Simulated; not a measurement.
Run report: Hf7S16 (charge −4), single-point calculation (part 1 of 2)

The run: single-point calculation of Hf7S16 (defect cell, 23 atoms in the cell, total charge −4). Method and program: DFT, PBE, dispersion d3bj, plane waves, PAW, Ueff = 8 eV on Hf d, no spin polarisation.

The structure derives from a Materials Project entry. Figures and captions count atoms from 1; the log counts them from 0 in places.

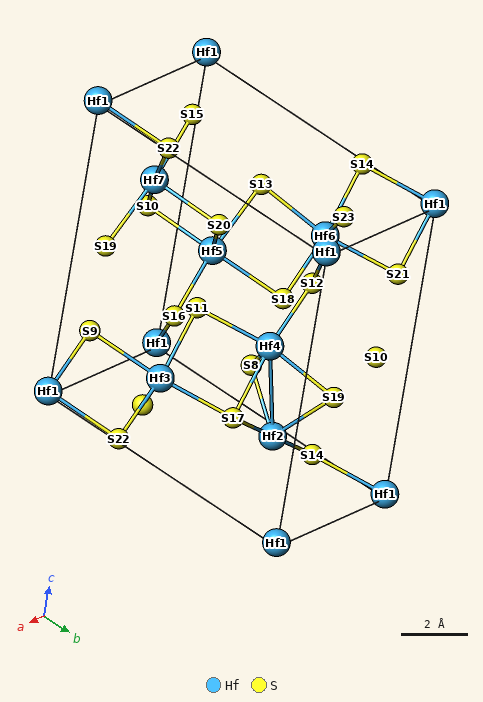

**Figure 1.** The structure (ball-and-stick view of the cell of the calculation, seen slightly off an axis; atoms are numbered from 1 in the order of the input).

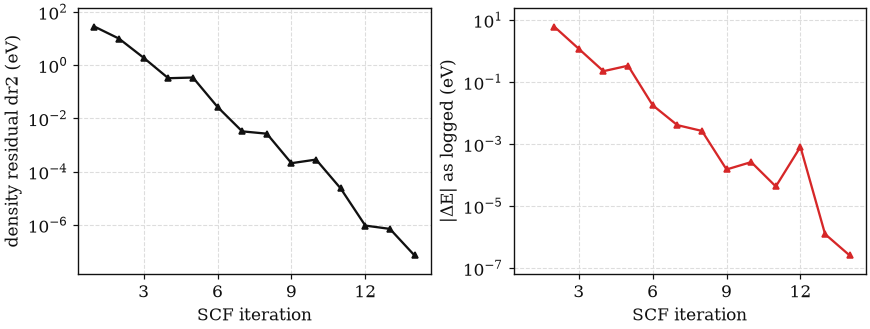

**Figure 2.** Convergence of the self-consistent field: density residual dr2 and size of the energy change against the SCF iteration. The residual falls almost steadily, with no more than small rises.

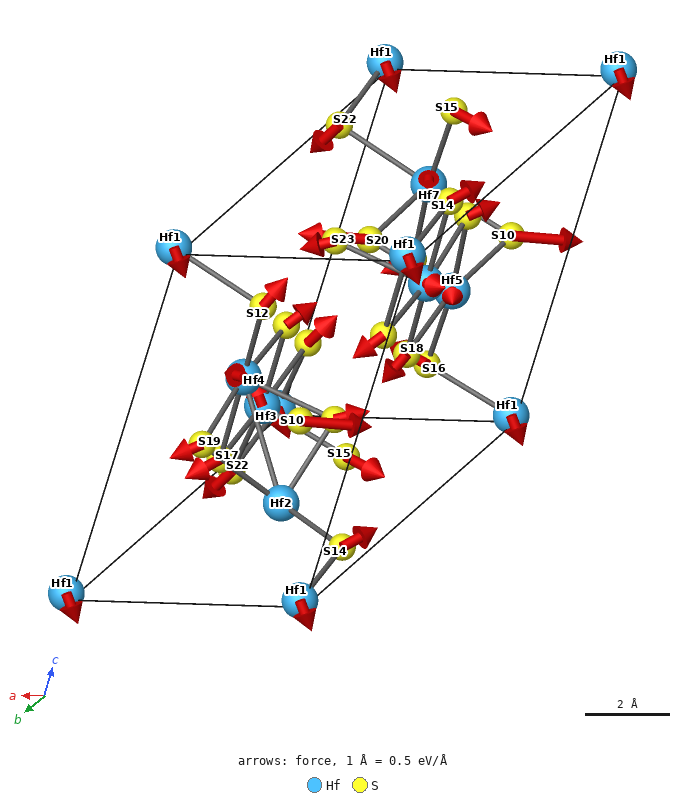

**Figure 3.** Forces on the atoms as red arrows (ball-and-stick view of the cell of the calculation, seen at an oblique angle; atoms are numbered from 1 in the order of the input). The largest act on S10, S20 (0.90 eV/Å); S15, S16 (0.69 eV/Å); S9, S22 (0.58 eV/Å); S14, S17 (0.52 eV/Å), among others. The geometry is not a stationary point of this energy.

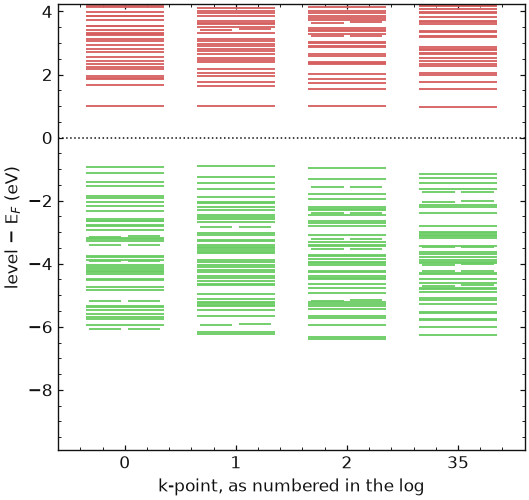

**Figure 4.** Kohn–Sham levels near the Fermi level (dotted) at the few k-points that the log prints; levels within 0.02 eV of each other stand side by side. Among these points the highest filled and lowest empty levels are 1.88 eV apart; the gap on the full mesh, 1.82 eV, has an edge at a point that isn't printed.

The input and output of the run follow.

### Input
```yaml
crystal:
  lattice:
    - [-5.4095179643, 3.1231866529, 5.7701087873]
    - [5.4095179643, -3.1231866529, 5.7701087873]
    - [3.6063453096, 6.2463733058, -5.7701087873]
  atoms:
    - { symbol: Hf, position: [0.0227878988, 0.0048430049, 0.0218525399] }
    - { symbol: Hf, position: [0.4375, 0.6875, 0.125] }
    - { symbol: Hf, position: [0.8522121012, 0.3701569951, 0.2281474601] }
    - { symbol: Hf, position: [0.7336138284, 0.7325933086, 0.5076068589] }
    - { symbol: Hf, position: [0.2703593096, 0.2596214365, 0.5128459134] }
    - { symbol: Hf, position: [0.1413861716, 0.6424066914, 0.7423931411] }
    - { symbol: Hf, position: [0.6046406904, 0.1153785635, 0.7371540866] }
    - { symbol: S, position: [0.41318235, 0.546235205, 0.2916086199] }
    - { symbol: S, position: [0.9243603115, 0.0891449516, 0.2575216292] }
    - { symbol: S, position: [0.2760475839, 0.9775671095, 0.5214276806] }
    - { symbol: S, position: [0.8052618767, 0.4489179519, 0.5040551788] }
    - { symbol: S, position: [0.6781171066, 0.834091846, 0.7678315428] }
    - { symbol: S, position: [0.220339705, 0.3873724913, 0.7989497546] }
    - { symbol: S, position: [0.0982567277, 0.7222073035, 0.0235201322] }
    - { symbol: S, position: [0.5418754975, 0.1960621634, -0.0063340126] }
    - { symbol: S, position: [0.3331245025, 0.1789378366, 0.2563340126] }
    - { symbol: S, position: [0.7767432723, 0.6527926965, 0.2264798678] }
    - { symbol: S, position: [0.1968828934, 0.540908154, 0.4821684572] }
    - { symbol: S, position: [0.654660295, -0.0123724913, 0.4510502454] }
    - { symbol: S, position: [0.5989524161, 0.3974328905, 0.7285723194] }
    - { symbol: S, position: [0.0697381233, 0.9260820481, 0.7459448212] }
    - { symbol: S, position: [0.9506396885, 0.2858550484, -0.0075216292] }
    - { symbol: S, position: [0.46181765, 0.828764795, -0.0416086199] }
  symmetry: { detect: false }
total_charge: -4
basis:
  ecutwfc: 420
kpoints:
  mp_grid: { grid: [4, 4, 4] }
hamiltonian:
  xc: pbe
  dispersion: d3bj
  hubbard: { sites: [{ species: Hf, l: d, u_eff: 8.0 }], double_counting: fll }
scf:
  occupations: { method: gaussian, width: 0.05 }
  mixing: { preconditioner: none }
output:
  forces: true
  eigenvalues: true
  stress: true
```

Run as:
```bash
dft run input.yaml --threads 4 --pin off --max-ram 9216MiB --backend cpu --events-out ev --progress --plain --runs-dir out
```

### Output
```
Hf: projections on atomic orbitals take those of the free atom [Kr 4d10] 4f14 5s2 5p6 5d2 6s2, of charge +0.00 (hamiltonian.pseudopotentials.projection_atoms); the dataset's partial waves leave at most 4.9e-5 of an orbital's norm unspanned inside its sphere
S: projections on atomic orbitals take those of the free atom [Ne] 3s2 3p4, of charge +0.00 (hamiltonian.pseudopotentials.projection_atoms); the dataset's partial waves leave at most 1.6e-7 of an orbital's norm unspanned inside its sphere
Engine: dft, x86_64-unknown-linux-gnu
Pseudopotentials: kind: paw
Pseudopotential: Hf, paw, valence charge 26, recommended cutoff 420 eV (normal), Hf.paw
Pseudopotential: S, paw, valence charge 6, recommended cutoff 420 eV (normal), S.paw
Functional definition: PBE
  parameter kappa = 0.804
  parameter beta = 0.06672455060314922
  exchange = pbe_x(kappa = kappa, mu = beta*pi^2/3)
  correlation = pbe_c(beta = beta)
Crystal: 23 atoms, lattice volume = 519.923 Å³
Basis set: ecut = 420 eV, 10111 PW (Γ), exchange–correlation on 120×120×128 points (8 copies of the dense FFT grid, shifted against one another)
Bands: 170, of which v1, the nominal top of the filled ones, is band 141 counted from 1 (140 counted from 0)
Symmetry: 1 space group operations
k-points: 36 of 64 (time reversal used)
Non-local potential: Hf, projectors of the file, l = 0: 3, l = 1: 2, l = 2: 2, l = 3: 3
Non-local potential: S, projectors of the file, l = 0: 2, l = 1: 2, l = 2: 2
PAW form: soft (Blöchl's): semilocal exchange-correlation on the pseudo side does not see the compensation charge
PAW one-centre angular grid: Hf, 590 points (default); XC on 64 Gauss nodes
PAW one-centre angular grid: S, 110 points (default); XC on 64 Gauss nodes
Initial density: superposition of atomic densities (chi_scale 0.1, normalization cell, long waves of neutral atoms scaled as one to the charged cell's electrons under a Hubbard term (reshape's long-wave potential 0.09 eV rms, cloud 2.80 Å wide))
Initial wavefunctions: pseudopotential atomic-orbital guess
Functional: x = pbe(κ = 0.804, μ = 0.2195149727645171), c = pbe(β = 0.06672455060314922)
SCF iter   1: F=—  HF=-124437.916293 eV  |F-HF|=—  |Δ(HF+E_count)|=         —  Δρ=6.13e-2  dr2=2.81e1  ethr=3.10e-3  ⟨swp⟩=6.0  Hψ=22119  notcnv=0  defer=12
SCF iter   2: F=—  HF=-124431.818412 eV  |F-HF|=—  |Δ(HF+E_count)|=    6.10e0  Δρ=3.09e-2  dr2=9.89e0  ethr=3.10e-3  ⟨swp⟩=4.6  Hψ=12928  notcnv=0  defer=834
SCF iter   3: F=—  HF=-124430.648125 eV  |F-HF|=—  |Δ(HF+E_count)|=    1.17e0  Δρ=1.54e-2  dr2=1.89e0  ethr=3.10e-3  ⟨swp⟩=3.0  Hψ=11067  notcnv=0  defer=854
SCF iter   4: F=—  HF=-124430.871234 eV  |F-HF|=—  |Δ(HF+E_count)|=   2.23e-1  Δρ=8.02e-3  dr2=3.23e-1  ethr=6.70e-4  ⟨swp⟩=4.2  Hψ=8367  notcnv=0  defer=855
SCF iter   5: F=—  HF=-124431.206562 eV  |F-HF|=—  |Δ(HF+E_count)|=   3.35e-1  Δρ=4.93e-3  dr2=3.43e-1  ethr=1.15e-4  ⟨swp⟩=3.6  Hψ=12375  notcnv=0  defer=847
SCF iter   6: F=—  HF=-124431.224337 eV  |F-HF|=—  |Δ(HF+E_count)|=   1.78e-2  Δρ=1.66e-3  dr2=2.69e-2  ethr=1.15e-4  ⟨swp⟩=3.9  Hψ=9877  notcnv=0  defer=847
SCF iter   7: F=—  HF=-124431.228420 eV  |F-HF|=—  |Δ(HF+E_count)|=   4.08e-3  Δρ=8.04e-4  dr2=3.26e-3  ethr=9.55e-6  ⟨swp⟩=2.1  Hψ=10439  notcnv=0  defer=847
SCF iter   8: F=—  HF=-124431.231071 eV  |F-HF|=—  |Δ(HF+E_count)|=   2.65e-3  Δρ=4.78e-4  dr2=2.67e-3  ethr=1.15e-6  ⟨swp⟩=2.0  Hψ=10445  notcnv=0  defer=847
SCF iter   9: F=—  HF=-124431.231224 eV  |F-HF|=—  |Δ(HF+E_count)|=   1.52e-4  Δρ=1.90e-4  dr2=2.08e-4  ethr=9.46e-7  ⟨swp⟩=2.0  Hψ=9338  notcnv=0  defer=847
SCF iter  10: F=—  HF=-124431.231487 eV  |F-HF|=—  |Δ(HF+E_count)|=   2.63e-4  Δρ=1.06e-4  dr2=2.84e-4  ethr=7.38e-8  ⟨swp⟩=2.0  Hψ=10248  notcnv=0  defer=847
SCF iter  11: F=—  HF=-124431.231444 eV  |F-HF|=—  |Δ(HF+E_count)|=   4.31e-5  Δρ=4.79e-5  dr2=2.34e-5  ethr=7.38e-8  ⟨swp⟩=2.0  Hψ=10025  notcnv=0  defer=847
SCF iter  12: F=—  HF=-124431.230628 eV  |F-HF|=—  |Δ(HF+E_count)|=   8.16e-4  Δρ=1.66e-5  dr2=9.42e-7  ethr=8.28e-9  ⟨swp⟩=2.0  Hψ=7976  notcnv=0  defer=847
SCF iter  13: F=—  HF=-124431.230629 eV  |F-HF|=—  |Δ(HF+E_count)|=   1.26e-6  Δρ=8.61e-6  dr2=7.08e-7  ethr=3.34e-10  ⟨swp⟩=2.0  Hψ=10241  notcnv=0  defer=847
SCF iter  14: F=-124431.230629 eV  HF=-124431.230629 eV  |F-HF|=1.05e-8  |Δ(HF+E_count)|=   2.58e-7  Δρ=3.04e-6  dr2=7.12e-8  ethr=3.55e-11  ⟨swp⟩=11.5  Hψ=35735  notcnv=0
SCF 1 converged in 14 iterations: F = -124431.230629 eV  dr2 = 7.12e-8
  greatest PAW one-centre occupation: 0.999 electrons in one spin orbital (limit 2), on the Hf atom at site 2 (counted from 0), in its partial waves of l = 0
SCF converged after 14 iterations
Free energy (F): -124431.230629 eV
Harris-Foulkes:  -124431.230629 eV  (|F-HF|=1.05e-8)
Internal energy: -124431.230629 eV  (E = F + TS)
E sigma→0 (E₀):  -124431.230629 eV
Fermi energy:    10.282275 eV
--- Per-component energies (eV) ---
  E_band       = -1644.790325
  E_kinetic    = 4741.644386
  E_local      = -58185.151667  (includes V_loc(G=0)·N_el)
  E_nonlocal   = -8237.869090
  E_hartree    = 26730.100687
  E_xc         = -3706.190212
  E_vxc        = -3327.961913  (∫ρ·V_xc dr)
  E_hubbard    = 46.585585  (on-site DFT+U / exact-exchange correction)
  E_vhub       = 27.750184  (the Hubbard potential's part of the band-sum identity)
  E_paw        = -58102.818466  (= ΣΔE_a)
  E_vpaw       = 9876.638735  (= ΣTr[D̂ρ^β])
  E_aug_tail   = 0.000017  (compensation charges beyond the density's cutoff)
  E_ewald      = -27710.146055
  E_disp       = -7.385814  (pairwise vdW)
  E_smearing   = -0.000000  (= −TS)
  E_closure    = -0.000000  (closes the sum)
  E_deformation_potential = -61.326305  (in the stress; not in F)
  Σ components = -124431.230629   (vs F -124431.230629, Δ=0.00e0)
--- Forces (eV/Å), atoms counted from 1 ---
  atom   1  Hf    -0.13173681    -0.38019731     0.01385305
  atom   2  Hf    -0.00000001     0.00000051    -0.00000009
  atom   3  Hf     0.13173663     0.38019595    -0.01385387
  atom   4  Hf    -0.26135390     0.18187043     0.22469665
  atom   5  Hf     0.22570513    -0.18786210     0.03223522
  atom   6  Hf     0.26135424    -0.18187092    -0.22469686
  atom   7  Hf    -0.22570522     0.18786252    -0.03223444
  atom   8  S      0.04834522    -0.07341197    -0.44368206
  atom   9  S      0.29466293     0.13487429    -0.48324743
  atom  10  S     -0.39451129    -0.33015117    -0.74299740
  atom  11  S     -0.07774803     0.13510045    -0.44347990
  atom  12  S      0.12586257     0.19497174    -0.42050825
  atom  13  S     -0.09451973     0.02468636    -0.42160314
  atom  14  S     -0.23111638     0.09497261    -0.46139073
  atom  15  S      0.33900645    -0.46059693    -0.38465489
  atom  16  S     -0.33900645     0.46059719     0.38465509
  atom  17  S      0.23111645    -0.09497251     0.46139082
  atom  18  S     -0.12586275    -0.19497202     0.42050846
  atom  19  S      0.09451962    -0.02468609     0.42160304
  atom  20  S      0.39451100     0.33015155     0.74299738
  atom  21  S      0.07774817    -0.13510089     0.44347976
  atom  22  S     -0.29466261    -0.13487457     0.48324734
  atom  23  S     -0.04834525     0.07341237     0.44368232
  max |Σ_I F_I| component: 5.20e-7 eV/Å
--- Stress (GPa, compression-positive) ---
        6.996761       0.335971      -0.014979
        0.335971       7.244480      -0.830955
       -0.014978      -0.830955       6.342969
  P = ⅓ Tr σ = 6.8614 GPa (68.614 kbar)
--- Band table (eV; the first three rows and the last of 36) ---
```

Time and hardware: the run behind this (23 atoms in its input) took 80 s on 4 threads (processor not recorded). The program was a development build.
